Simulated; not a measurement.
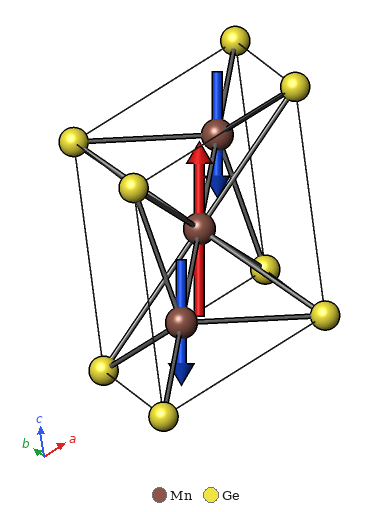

The figure gives a ball-and-stick picture of the atoms, viewed slightly off an axis. The parallelepiped is the simulation cell. Arrows are the site magnetic moments above 0.25 μB; longer means larger, and red and blue are up and down (without spin-orbit coupling the axis itself is arbitrary).

This is the state reached for Mn₃Ge. Setup: unnamed code, DFT PBEsol, scalar-relativistic, plane waves, PAW; 420 eV cutoff, a 14×14×14 sampling of the Brillouin zone, Gaussian smearing of 0.1 eV, collinear spins.

Question: Read the magnetic state from the picture.

Answer: Ferrimagnetic (within this cell). Site moments: 1 Mn +2.5 μB and 2 Mn −0.8 μB. The net spin moment of the whole cell is 1.0 μB.

Provenance: a structure as deposited in the Crystallography Open Database, with elements exchanged, so it need not be a known form of the compound. The geometry is the end of a relaxation with DFT PBEsol, scalar-relativistic, plane waves, PAW.

Timing: the PBEsol cell relaxation behind this (4 atoms in its input) took 62 s of wall time on one thread of Intel Xeon 6975P-C (Granite Rapids), with a peak memory of 0.63 GiB. The host was shared, and the program was a development build.
